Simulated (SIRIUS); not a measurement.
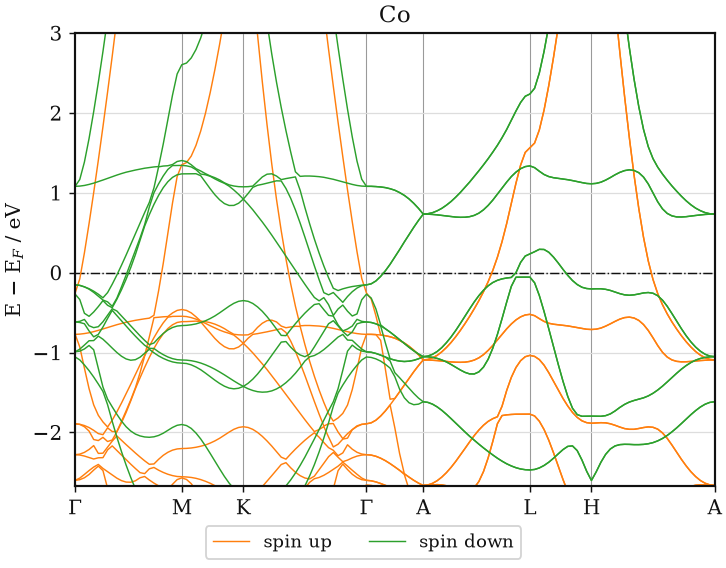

Describe the figure.

Band structure of hcp Co, space group P6_3/mmc (No. 194), 2 atoms in the cell (a = 2.472 Å, c = 4.021 Å (hexagonal axes)). Computed with SIRIUS 7.12.0: PBE, all-electron FP-LAPW (ZORA valence), collinear spin, ferromagnetic start, no spin-orbit coupling, 12×12×7 k mesh, Fermi-Dirac smearing of 0.05 eV. Energies are counted from the Fermi level. The path runs straight from each named point to the next.

A metal: 2 spin-up and 4 spin-down bands cross the Fermi level along this path. Bands cross the Fermi level on Γ–M, K–Γ, Γ–A, A–L, L–H and H–A, and not on M–K. At H the nearest levels lie 0.20 eV below and 1.11 eV above the Fermi level.

The run ends ferromagnetic, with 3.19 μB a cell.

Time and hardware: the PBE band structure behind this (2 atoms in its input) took 56 s (wall time) on one thread of Intel Xeon 6975P-C (Granite Rapids). The host was shared, so the time is rough.
